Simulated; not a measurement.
# VS2: properties of a relaxed candidate, part 2 of 3

This session takes a relaxed cell of VS2 and sets out to see whether it has a gap, which orbitals make up the states near it and how charge is shared, tighten the relaxation and compute its phonons.

DFT PBE, scalar-relativistic, plane waves, PAW. Earlier steps stand in the parts before.

**3. A stricter relaxation, on the response runs' mesh and smearing**

The input, input.yaml:

```yaml
crystal:
  lattice:
    - [3.1801516397, -2.9e-09, 0.0]
    - [-1.5900758173, 2.7540921093, 0.0]
    - [0.0, 0.0, 13.7241662245]
  atoms:
    - { symbol: V, position: [0.6666666667, 0.3333333333, 0.75], spin: 0.85 }
    - { symbol: V, position: [0.3333333333, 0.6666666667, 0.25], spin: 0.85 }
    - { symbol: S, position: [0.3333333333, 0.6666666667, 0.8584377182] }
    - { symbol: S, position: [0.6666666667, 0.3333333333, 0.3584377182] }
    - { symbol: S, position: [0.3333333333, 0.6666666667, 0.6415622818] }
    - { symbol: S, position: [0.6666666667, 0.3333333333, 0.1415622818] }
basis:
  ecutwfc: 420
kpoints:
  mp_grid: { grid: [12, 12, 4] }
hamiltonian:
  xc: pbe
scf:
  occupations: { method: gaussian, width: 0.2 }
output:
  forces: true
  stress: true
  eigenvalues: true
  populations: true
  write_density: true
  write_potential: true
  elf: true
  volumetric_format: npy
magnetization:
  spin_polarized: true
relax:
  adjacent_minimum: "off"
  f_tol: 0.001
  max_steps: 60
  cell: { stress_tol: 0.01 }
```

On the command line:

```bash
$ dft run input.yaml --threads 1 --pin off --max-ram 2560MiB --backend cpu --events-out ev --progress --plain --runs-dir out
```

What it wrote:

```text
Warning: RAYON_NUM_THREADS=1 ignored (pool sized by the plan → 1); use --threads N
Engine: dft, x86_64-unknown-linux-gnu
Pseudopotentials: kind: paw
Pseudopotential: V, paw, valence charge 13, recommended cutoff 420 eV (normal), V.paw
Pseudopotential: S, paw, valence charge 6, recommended cutoff 420 eV (normal), S.paw
Functional definition: PBE
  parameter kappa = 0.804
  parameter beta = 0.06672455060314922
  exchange = pbe_x(kappa = kappa, mu = beta*pi^2/3)
  correlation = pbe_c(beta = beta)
Crystal: 6 atoms, lattice volume = 120.202 Å³
Basis set: ecut = 420 eV, 2385 PW (Γ), exchange–correlation on 48×48×192 points (8 copies of the dense FFT grid, shifted against one another)
Bands: 32, of which v1, the nominal top of the filled ones, is band 25 counted from 1 (24 counted from 0)
Symmetry: 24 space group operations
Space group: P63/mmc (ITA 194), of the structure as read, at distance tolerance 4.9e-5 Å
Magnetic group: BNS 194.263 (UNI 1493), of the structure as read, at distance tolerance 4.9e-5 Å
k-points: 57 of 576
Non-local potential: V, projectors of the file, l = 0: 3, l = 1: 2, l = 2: 3, l = 3: 1
Non-local potential: S, projectors of the file, l = 0: 2, l = 1: 2, l = 2: 2
PAW form: soft (Blöchl's): semilocal exchange-correlation on the pseudo side does not see the compensation charge
PAW one-centre angular grid: V, 590 points (default); XC on 64 Gauss nodes
PAW one-centre angular grid: S, 110 points (default); XC on 64 Gauss nodes
Initial density: superposition of atomic densities (chi_scale 0.1, normalization cell, long waves kept (reshape's long-wave potential 0.11 eV rms))
Starting moments: Σ|m| = 1.7 μB on 2 of 6 sites
Initial wavefunctions: pseudopotential atomic-orbital guess
Functional: x = pbe(κ = 0.804, μ = 0.2195149727645171), c = pbe(β = 0.06672455060314922)
SCF iter   1: F=—  HF=-9439.506489 eV  |F-HF|=—  |Δ(HF+E_count)|=         —  Δρ=2.53e-2 (↑2.53e-2 ↓2.31e-2)  dr2=5.17e0  dr2_m=5.34e-2  M=1.265 μB ∫|m|=1.575 μB  β_m=0.30  ethr=3.10e-3  ⟨swp⟩=6.9  Hψ=16538  notcnv=0
Mixer restart at iter 1: flushing history
preconditioner: auto → Kerker (q_TF=auto, 2.357 Å⁻¹)  [metal: Δε(μ)=0.011 eV  Ē_g=7.468 eV  σ=0.200 eV  W_gap=0.03  n_scr=28 (ndim 8)  ℏωp=19.7 eV  f_vac=0.106  D(μ)=2.98/eV (n_scr^D=8)]
spin=Collinear: Kerker preconditioning applied to the charge; magnetization (m = ρ↑ − ρ↓) channel mixes plain (no charge-response kernel on spin).
SCF iter   2: F=—  HF=-9438.537664 eV  |F-HF|=—  |Δ(HF+E_count)|=   9.69e-1  Δρ=1.74e-2 (↑1.57e-2 ↓1.74e-2)  dr2=4.05e0  dr2_m=2.16e-2  M=1.289 μB ∫|m|=1.601 μB  β_m=0.58  ethr=3.10e-3  ⟨swp⟩=2.3  Hψ=5467  notcnv=0  defer=205
SCF iter   3: F=—  HF=-9438.725520 eV  |F-HF|=—  |Δ(HF+E_count)|=   1.88e-1  Δρ=8.30e-3 (↑7.65e-3 ↓8.30e-3)  dr2=1.80e0  dr2_m=3.47e-3  M=1.349 μB ∫|m|=1.630 μB  β_m=0.79  ethr=3.10e-3  ⟨swp⟩=2.0  Hψ=5711  notcnv=0  defer=205
SCF iter   4: F=—  HF=-9438.298197 eV  |F-HF|=—  |Δ(HF+E_count)|=   4.27e-1  Δρ=4.64e-3 (↑4.22e-3 ↓4.64e-3)  dr2=2.14e-1  dr2_m=9.25e-4  M=1.475 μB ∫|m|=1.720 μB  β_m=0.89  ethr=3.10e-3  ⟨swp⟩=2.2  Hψ=6082  notcnv=0  defer=187
SCF iter   5: F=—  HF=-9438.391250 eV  |F-HF|=—  |Δ(HF+E_count)|=         —  Δρ=3.93e-3 (↑1.75e-3 ↓3.93e-3)  dr2=5.52e-2  dr2_m=4.03e-3  M=1.596 μB ∫|m|=1.868 μB  β_m=0.89  ethr=4.27e-4  ⟨swp⟩=2.1  Hψ=5721  notcnv=0  defer=186
SCF iter   6: F=—  HF=-9438.396587 eV  |F-HF|=—  |Δ(HF+E_count)|=   5.34e-3  Δρ=2.17e-3 (↑2.17e-3 ↓1.02e-3)  dr2=2.20e-2  dr2_m=1.56e-3  M=1.630 μB ∫|m|=1.934 μB  β_m=0.95  ethr=1.10e-4  ⟨swp⟩=2.5  Hψ=5613  notcnv=0  defer=184
SCF iter   7: F=—  HF=-9438.403158 eV  |F-HF|=—  |Δ(HF+E_count)|=   6.57e-3  Δρ=7.60e-4 (↑7.60e-4 ↓4.10e-4)  dr2=4.08e-3  dr2_m=4.83e-5  M=1.665 μB ∫|m|=1.999 μB  β_m=0.97  ethr=4.40e-5  ⟨swp⟩=2.0  Hψ=5153  notcnv=0  defer=182
SCF iter   8: F=—  HF=-9438.404276 eV  |F-HF|=—  |Δ(HF+E_count)|=   1.12e-3  Δρ=3.53e-4 (↑3.53e-4 ↓1.92e-4)  dr2=5.15e-4  dr2_m=1.03e-5  M=1.671 μB ∫|m|=2.010 μB  β_m=0.99  ethr=8.15e-6  ⟨swp⟩=2.0  Hψ=5130  notcnv=0  defer=182
SCF iter   9: F=—  HF=-9438.404435 eV  |F-HF|=—  |Δ(HF+E_count)|=   1.59e-4  Δρ=4.76e-5 (↑4.43e-5 ↓4.76e-5)  dr2=3.23e-5  dr2_m=5.00e-8  M=1.670 μB ∫|m|=2.009 μB  β_m=0.99  ethr=1.03e-6  ⟨swp⟩=2.0  Hψ=5115  notcnv=0  defer=182
SCF iter  10: F=—  HF=-9438.404434 eV  |F-HF|=—  |Δ(HF+E_count)|=   5.57e-7  Δρ=2.41e-5 (↑1.97e-5 ↓2.41e-5)  dr2=4.80e-6  dr2_m=1.07e-8  M=1.670 μB ∫|m|=2.009 μB  β_m=1.00  ethr=6.46e-8  ⟨swp⟩=2.0  Hψ=5135  notcnv=0  defer=182
SCF iter  11: F=—  HF=-9438.404435 eV  |F-HF|=—  |Δ(HF+E_count)|=   9.61e-7  Δρ=5.57e-6 (↑2.83e-6 ↓5.57e-6)  dr2=7.70e-8  dr2_m=1.51e-8  M=1.670 μB ∫|m|=2.009 μB  β_m=1.00  ethr=9.60e-9  ⟨swp⟩=2.0  Hψ=5138  notcnv=0  defer=182
SCF iter  12: F=-9438.404435 eV  HF=-9438.404435 eV  |F-HF|=2.89e-8  |Δ(HF+E_count)|=   2.23e-8  Δρ=2.73e-6 (↑2.73e-6 ↓1.72e-6)  dr2=3.53e-8  dr2_m=3.20e-10  M=1.669 μB ∫|m|=2.009 μB  ethr=1.54e-10  ⟨swp⟩=11.9  Hψ=25047  notcnv=0
SCF 1 converged in 12 iterations: F = -9438.404435 eV  dr2 = 3.53e-8
relax step   1: F+E_penalty+E_count = -9438.40443505 eV  Δ(F+E_penalty+E_count) = +0.000e0 eV  max|allowed force component| = 3.425e-2 eV/Å  Δτ_max = 0.0000 Å  P = -0.196 GPa  Ω = 120.202 Å³  (12 SCF iters, dr2 threshold 1.00e-7 eV, accepted)
[... from here on, the SCF cycles and remarks between the steps are left out ...]
relax step   2: F+E_penalty+E_count = -9438.40459769 eV  Δ(F+E_penalty+E_count) = -1.626e-4 eV  max|allowed force component| = 1.033e-3 eV/Å  Δτ_max = 0.0015 Å  P = -0.057 GPa  Ω = 120.144 Å³  energy of the carried Pulay correction = +8.052e-6 eV  (7 SCF iters, dr2 threshold 2.09e-7 eV, accepted)
relax step   3: F+E_penalty+E_count = -9438.40465769 eV  Δ(F+E_penalty+E_count) = -6.000e-5 eV  max|allowed force component| = 8.698e-4 eV/Å  Δτ_max = 0.0012 Å  P = +0.003 GPa  Ω = 119.961 Å³  energy of the carried Pulay correction = +3.325e-5 eV  (8 SCF iters, dr2 threshold 1.62e-8 eV, accepted)
relax step   4: F+E_penalty+E_count = -9438.40467385 eV  Δ(F+E_penalty+E_count) = -1.616e-5 eV  max|allowed force component| = 7.499e-4 eV/Å  Δτ_max = 0.0008 Å  P = +0.004 GPa  Ω = 119.893 Å³  energy of the carried Pulay correction = +4.259e-5 eV  (8 SCF iters, dr2 threshold 2.65e-10 eV, accepted)
relax step   5: F+E_penalty+E_count = -9438.40479792 eV  Δ(F+E_penalty+E_count) = -1.241e-4 eV  max|allowed force component| = 4.449e-4 eV/Å  Δτ_max = 0.0086 Å  P = +0.003 GPa  Ω = 119.207 Å³  energy of the carried Pulay correction = +1.376e-4 eV  (10 SCF iters, dr2 threshold 2.77e-10 eV, accepted)
relax step   6: F+E_penalty+E_count = -9438.40478359 eV  Δ(F+E_penalty+E_count) = +1.433e-5 eV  max|allowed force component| = 9.381e-5 eV/Å  Δτ_max = 0.0013 Å  P = -0.000 GPa  Ω = 119.317 Å³  energy of the carried Pulay correction = +1.223e-4 eV  (11 SCF iters, accepted)
relax step   7: F+E_penalty+E_count = -9438.40466059 eV  Δ(F+E_penalty+E_count) = +1.230e-4 eV  max|allowed force component| = 6.705e-5 eV/Å  Δτ_max = 0.0000 Å  P = -0.001 GPa  Ω = 119.317 Å³  stress off target by 1.08e-3 GPa  SCF on the basis re-selected at this cell (its energy is not comparable with the rows above)  (9 SCF iters)
basis re-selected at this cell: Δ(F+E_penalty+E_count) = +1.230e-4 eV, ΔP = -0.000 GPa vs the last step (what re-selecting the basis moved, of the pressure what is left beyond the Pulay correction that the steps carried, after the strain that the cell walked since its last selection, with what the two solves' SCF thresholds leave and, on support functions, any second-order correction that the steps lacked; it is no measure of the basis error at this ecutwfc). This SCF's stress stands 1.08e-3 GPa from its target on what of the cell is left free (relax.cell.stress_tol is 1.00e-2 GPa) and its largest allowed force component is 6.71e-5 eV/Å (relax.f_tol is 1.00e-3 eV/Å): within both
an SCF from antiferromagnetic starting moments (-0.85, 0.85, 0.00, 0.00, 0.00, 0.00 Bohr magnetons, atom by atom) was not made, so that it is not known whether that order lies lower: the deck asks for what bars it, or types moments that do (magnetization.spin_polarized, in the input reference, names some of the keys), or the run goes by scf.lower_state_search: light, the default, which as a rule tries one only behind a close that has lost an order of both signs, or on which an open d or half-filled 4f shell of a PAW file has lost a moment that was set nearer to Hund's than to what is left; or, under a Hubbard U, one that names an f shell that the input leaves bare beside given moments, or a larger moment for a shell of low spin that is given one. standard, with a start from the atoms, tries one behind each close (in a relaxation, ahead of its steps or at their end). To set out from that order, type those moments (crystal.atoms[].spin; where shells were raised to Hund's moment, beside crystal.symmetry.detect: false) under scf.lower_state_search: light. The bands of the close that named these starting moments, or of the one ahead of a search that led to it (under cold or Methfessel-Paxton smearing those of the Gaussian ahead of it) read a cost of +1.25 meV for the turn to them, carried on from a small turn (+1.25 by the pairs of d shells alone)
SCF converged after 9 iterations
Magnetization: 1.6557 μB (25.8278 up, 24.1722 down)
Absolute magnetization: 1.9883 μB (∫|ρ↑−ρ↓|, with the PAW one-centre terms)
Spin contamination: 0.0317 ħ² per cell (⟨S²⟩ above its minimum at these occupations)
Per-site moments (μB) at R_I (Å): [(0.6929000953125724, 0.974170639359843), (0.6929000953125721, 0.9741706393598428), (-0.027004638248602202, 0.974170639359843), (-0.027004638248601873, 0.974170639359843), (-0.02700463824860182, 0.974170639359843), (-0.027004638248601793, 0.9741706393598428)]
Free energy (F): -9438.404661 eV
Harris-Foulkes:  -9438.404661 eV  (|F-HF|=5.46e-12)
Internal energy: -9438.354488 eV  (E = F + TS)
E sigma→0 (E₀):  -9438.379574 eV
Entropy (-TS):   -0.050173 eV (-8.362 meV/atom)
Fermi energy:    6.805856 eV
--- Per-component energies (eV) ---
  E_band       = -544.237018
  E_kinetic    = 1099.630159
  E_local      = -5227.645802  (includes V_loc(G=0)·N_el)
  E_nonlocal   = 20.499696
  E_hartree    = 2328.567062
  E_xc         = -649.698262
  E_vxc        = -680.931977  (∫ρ·V_xc dr)
  E_paw        = -4625.190288  (= ΣΔE_a)
  E_vpaw       = -412.923707  (= ΣTr[D̂ρ^β])
  E_aug_tail   = 0.000529  (compensation charges beyond the density's cutoff)
  E_ewald      = -2384.517582
  E_smearing   = -0.050173  (= −TS)
  E_closure    = -0.000000  (closes the sum)
  Σ components = -9438.404661   (vs F -9438.404661, Δ=0.00e0)
--- Forces (eV/Å), atoms counted from 1 ---
  atom   1  V     -0.00000000    -0.00000000     0.00000000
  atom   2  V      0.00000000     0.00000000     0.00000000
  atom   3  S     -0.00000000     0.00000000    -0.00006705
  atom   4  S     -0.00000000    -0.00000000    -0.00006705
  atom   5  S      0.00000000     0.00000000     0.00006705
  atom   6  S     -0.00000000    -0.00000000     0.00006705
  max |Σ_I F_I| component: 6.94e-18 eV/Å
--- Stress (GPa, compression-positive) ---
       -0.001080       0.000000       0.000000
       -0.000000      -0.001080       0.000000
        0.000000       0.000000      -0.000355
  P = ⅓ Tr σ = -0.0008 GPa (-0.008 kbar)
--- Band table (eV; the first three rows and the last of 114) ---
  k-point 0 ↑: bands = ["-57.9110", "-57.9110", "-31.7270", "-31.7270", "-31.7270", "-31.7270", "-31.6821", "-31.6821", "-7.3267", "-7.2773", "-6.0093", "-5.9183", "1.3141", "1.7142", "4.6667", "4.6667", "4.6688", "4.6688", "4.8685", "5.7133", "5.7133", "5.7194", "5.7194", "5.9151", "6.7441", "7.1472", "9.3342", "9.3342", "9.3431", "9.3431", "9.4823", "9.4823"]
[... 3 lines left out ...]
--- Relaxed structure (6 steps of the walk, 6 accepted, 1 SCFs on fresh bases) ---
  F+E_penalty+E_count = -9438.40466059 eV   max|allowed force component| = 6.705e-5 eV/Å   (the final SCF, on the basis selected at the relaxed cell)
  cell:  # Å, volume = 119.3172 Å³
    - [3.1789323268644027, -2.9211226350392772e-9, -1.6236882004664456e-32]
    - [-1.5894661609024348, 2.7530361534367107, 8.987212054677732e-33]
    - [-6.969202941452616e-32, 4.329251907274439e-33, 13.633576359208629]
  atoms:
    - { symbol: V, position: [0.6666666666666666, 0.33333333333333326, 0.7499999999999999] }
    - { symbol: V, position: [0.33333333333333326, 0.6666666666666666, 0.24999999999999994] }
    - { symbol: S, position: [0.33333333333333326, 0.6666666666666666, 0.8590090239787255] }
    - { symbol: S, position: [0.6666666666666666, 0.33333333333333326, 0.35900902397872547] }
    - { symbol: S, position: [0.33333333333333326, 0.6666666666666666, 0.6409909760212744] }
    - { symbol: S, position: [0.6666666666666666, 0.33333333333333326, 0.14099097602127444] }
--- Löwdin populations: 6 sites ---
  site symbol       q [e]    m [muB]
     0      V     12.3357     0.9098
     1      V     12.3357     0.9098
     2      S      6.2253    -0.0521
     3      S      6.2253    -0.0521
     4      S      6.2253    -0.0521
     5      S      6.2253    -0.0521
  spilling = 0.008547 (of n_electrons = 50.000000)
```

It took 3.4 min on 1 thread of Intel Xeon Platinum 8488C (Sapphire Rapids), shared host; peak memory 0.71 GiB.

The steps of the relaxation:

```csv
step,energy from step 1 (eV/cell),largest force component (eV/Å),pressure (GPa),volume (Å³)
1,0.0000,0.0342,-0.20,120.20
2,-0.0002,0.0010,-0.06,120.14
3,-0.0002,0.0009,0.00,119.96
4,-0.0002,0.0008,0.00,119.89
5,-0.0004,0.0004,0.00,119.21
6,-0.0003,0.0001,0.00,119.32
7,-0.0002,0.0001,0.00,119.32
```

Step 1 is the start. Step 7 repeats the geometry before it on a plane-wave basis chosen anew for that cell, so its energy need not be comparable with the rows above.

|  | before | after | change |
| --- | --- | --- | --- |
| a (Å) | 3.180 | 3.179 | 0.0 % |
| b (Å) | 3.180 | 3.179 | 0.0 % |
| c (Å) | 13.724 | 13.634 | -0.7 % |
| volume (Å³/atom) | 20.03 | 19.89 | -0.7 % |
| shortest distance (Å) | 2.363 | 2.362 | -0.1 % |
| space group (0.01 Å) | P6_3/mmc | P6_3/mmc | same |

Forces and stress were held to the start's 24 operations: a distortion of lower symmetry was not tested.

Per atom:

| atom | moment in the atom's sphere (μB) | Löwdin electrons |
| --- | --- | --- |
| V1 | 0.69 | 12.34 |
| V2 | 0.69 | 12.34 |
| S3 | -0.03 | 6.23 |
| S4 | -0.03 | 6.23 |
| S5 | -0.03 | 6.23 |
| S6 | -0.03 | 6.23 |

The Löwdin counts miss 0.43 of the 50 electrons, which the atomic orbitals do not span, so they are no charges.

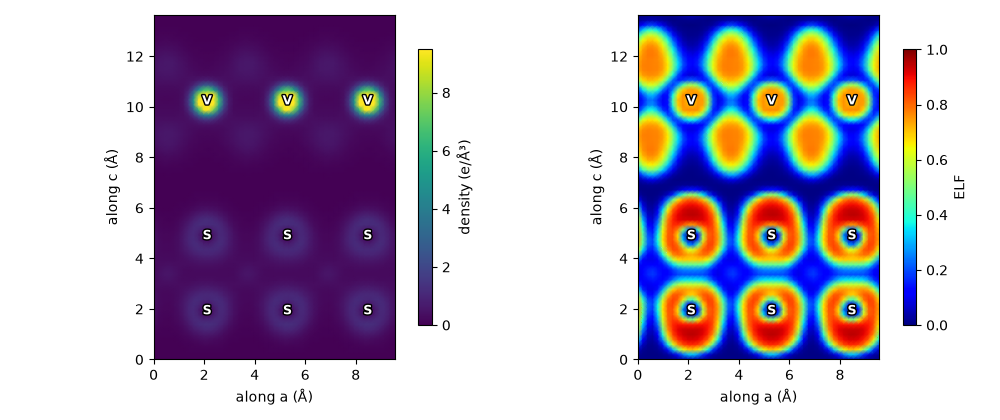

Density (left) and ELF (right) in a lattice plane of the grid's cell (edges 3.18 and 13.63 Å, at 0.333 of the third edge), which holds V and S. Only atoms in the plane are labelled; the density scale stops at 9.49 e/Å³. Both are smooth fields of the valence electrons: close to the nuclei they are not physical.

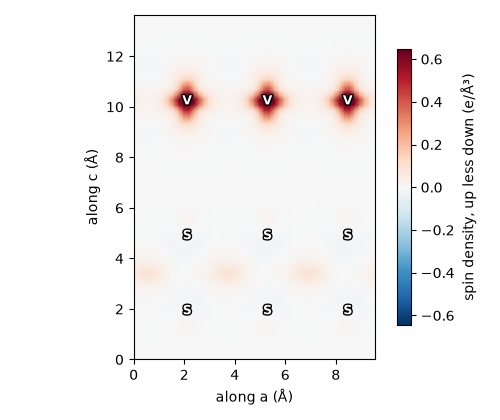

Spin density in a lattice plane of the grid's cell (edges 3.18 and 13.63 Å, at 0.333 of the third edge), which holds V and S.

The highest ELF values outside the cores: 0.95 beside S, off the lines to its neighbours, 0.9 Å from S; 0.87 on the S–V line, 0.8 Å from S.

(Continued in part 3 of 3.)
